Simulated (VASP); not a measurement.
# VS2: 7 runs along one coordinate

System: VS2 (P-3m1, 3 atoms in the cell).
Method: Kohn-Sham DFT of a periodic cell, PBE, VASP PAW PBE potentials, recommended, spin-polarised (VASP 6.6.1).

The 7 runs differ only in the geometry, by an even scaling of the cell at fixed fractional positions. The structure derives from a Materials Project entry.

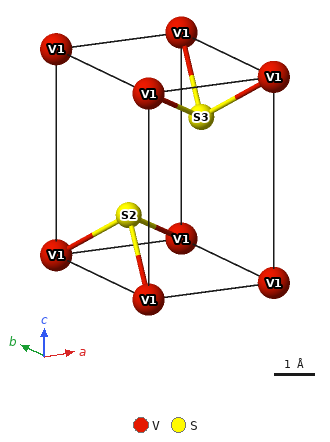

Figure 1. The structure of run 4 (ball-and-stick view of the cell of the calculation, seen at an oblique angle; atoms are numbered from 1 in the order of the input).

**INCAR of run 4**
```
SYSTEM = VS2
PREC = Accurate
ENCUT = 520
EDIFF = 1E-7
ISMEAR = -1
SIGMA = 0.05
LREAL = .False.
LASPH = .True.
NELM = 150
ALGO = Normal
ISIF = 2
LWAVE = .False.
LCHARG = .False.
ISPIN = 2
MAGMOM = 2 0 0
LORBIT = 11
LMAXMIX = 4
GGA = PE
NBANDS = 24
```

**KPOINTS of run 4**
```
regular mesh
0
Gamma
  9 9 5
  0 0 0
```

**POSCAR of run 4**
```
VS2
1.0
    3.2696652275      0.0000000000      0.0000000000
   -1.6348326138      2.8316131489      0.0000000000
    0.0000000000      0.0000000000      5.9330717700
V S
1 2
Direct
    0.0000000000      0.0000000000      0.0000000000
    0.3333333333      0.6666666667      0.2393766700
    0.6666666667      0.3333333333      0.7606233300
```

Command:
```bash
cat potpaw_PBE.64/V_sv/POTCAR potpaw_PBE.64/S/POTCAR > POTCAR
mpirun -np 1 vasp_std > vasp.out
```

Run 2 has the same physical settings and fractional positions; its lattice vectors (Å) are:
```
   3.225475    0.000000    0.000000
  -1.612738    2.793343    0.000000
   0.000000    0.000000    5.852885
```

**Results, with one run withheld**

| run | volume per atom (Å³) | free energy per atom, from the lowest run given (meV) | pressure (GPa) |
| --- | --- | --- | --- |
| 1 | 17.212 | 16.47 | 5.81 |
| 2 | 17.578 | ? | ? |
| 3 | 17.944 | 0.58 | 1.19 |
| 4 | 18.310 | 0.00 | −0.78 |
| 5 | 18.677 | 3.71 | −2.56 |
| 6 | 19.043 | 11.28 | −4.17 |
| 7 | 19.409 | 22.31 | −5.58 |

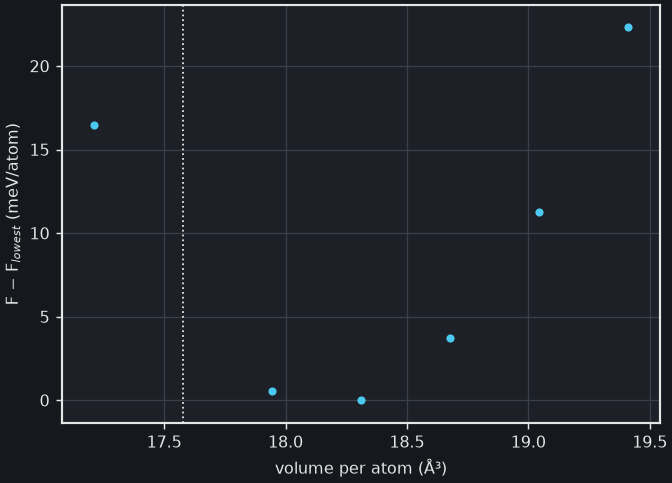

Figure 2. Free energy per atom of the runs given; the dotted line marks run 2.

What should run 2 give?

A cubic polynomial in V^(−2/3) (the Birch–Murnaghan form), fitted to the 6 runs given, misses them by at most 0.01 meV per atom. With x = V^(−2/3) − 0.14343 Å⁻², it reads F = 0.60125 − 1461 x + 5.8705e+05 x² + 2.872e+05 x³ (meV per atom). At run 2 it gives 5.89 meV per atom, and the run itself gives 5.89. The slope of the fit gives a pressure −dF/dV of 3.44 GPa there, and the run prints 3.38 GPa. The two needn't agree exactly: the fit is approximate, and the printed stress carries an error of its own. The fit has its minimum at 18.173 Å³ per atom, where V d²F/dV² gives 96.5 GPa. Cell shape and fractional positions are held, so this is the stiffness under even scaling; the relaxed bulk modulus wasn't computed and can be far lower in a crystal of layers, chains or molecules like this one.

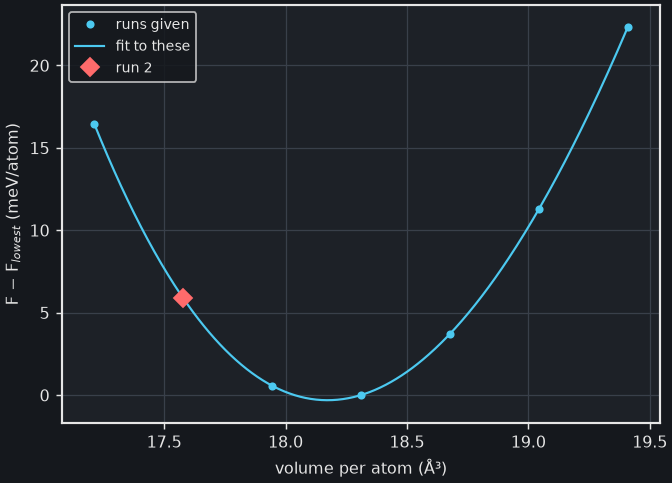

Figure 3. The fit and the withheld run.

**OSZICAR and lines of OUTCAR (run 2)**
```
N       E                     dE             d eps       ncg     rms          rms(c)
DAV:   1     0.209791074941E+03    0.20979E+03   -0.11896E+04  4800   0.100E+03
DAV:   2    -0.123437940630E+02   -0.22213E+03   -0.21279E+03  5520   0.297E+02
DAV:   3    -0.228610479219E+02   -0.10517E+02   -0.10445E+02  5992   0.666E+01
DAV:   4    -0.229794431911E+02   -0.11840E+00   -0.11835E+00  5552   0.750E+00
DAV:   5    -0.229813087562E+02   -0.18656E-02   -0.18655E-02  6072   0.971E-01    0.261E+01
DAV:   6    -0.240223012918E+02   -0.10410E+01   -0.51855E+01  4864   0.436E+01    0.231E+01
DAV:   7    -0.209078255872E+02    0.31145E+01   -0.75958E+01  5440   0.478E+01    0.122E+01
DAV:   8    -0.198672646607E+02    0.10406E+01   -0.28128E+00  5336   0.107E+01    0.488E+00
DAV:   9    -0.197769247281E+02    0.90340E-01   -0.54145E-01  5680   0.394E+00    0.178E+00
DAV:  10    -0.197813545651E+02   -0.44298E-02   -0.39239E-02  5760   0.112E+00    0.101E+00
DAV:  11    -0.197783701026E+02    0.29845E-02   -0.26685E-02  5248   0.810E-01    0.263E-01
DAV:  12    -0.197786294280E+02   -0.25933E-03   -0.14304E-03  6128   0.212E-01    0.156E-01
DAV:  13    -0.197788379978E+02   -0.20857E-03   -0.21623E-04  5704   0.670E-02    0.123E-01
DAV:  14    -0.197793116425E+02   -0.47364E-03   -0.23614E-03  5520   0.192E-01    0.570E-02
DAV:  15    -0.197793455593E+02   -0.33917E-04   -0.11690E-04  5928   0.584E-02    0.513E-02
DAV:  16    -0.197793625812E+02   -0.17022E-04   -0.34217E-05  5816   0.238E-02    0.346E-02
DAV:  17    -0.197793788014E+02   -0.16220E-04   -0.18450E-04  5568   0.518E-02    0.203E-02
DAV:  18    -0.197793807267E+02   -0.19253E-05   -0.56765E-06  5984   0.138E-02    0.512E-03
DAV:  19    -0.197793808604E+02   -0.13370E-06   -0.38880E-07  4744   0.425E-03    0.246E-03
DAV:  20    -0.197793809740E+02   -0.11357E-06   -0.15954E-07  3648   0.203E-03    0.104E-03
DAV:  21    -0.197793810328E+02   -0.58782E-07   -0.49342E-08  2976   0.106E-03
   1 F= -.19779381E+02 E0= -.19772437E+02  d E =-.138884E-01  mag=     0.5839
[... from OUTCAR:]
  free energy    TOTEN  =       -19.77938103 eV
  energy without entropy =      -19.76549260  energy(sigma->0) =      -19.77243682
 E-fermi :   6.1926     XC(G=0): -10.4438     alpha+bet :-12.5360
  free  energy   TOTEN  =       -19.7793810328 eV
  energy  without entropy=      -19.7654926025  energy(sigma->0) =      -19.77243682
```

Wall-clock times with 3 atoms in the input: PBE single point, 1.8 min; PBE equation of state (6 runs), 2 to 3.2 min each. They ran on one MPI rank of Intel Xeon Platinum 8488C (Sapphire Rapids). This isn't a like-for-like benchmark. The hosts were shared with other jobs.
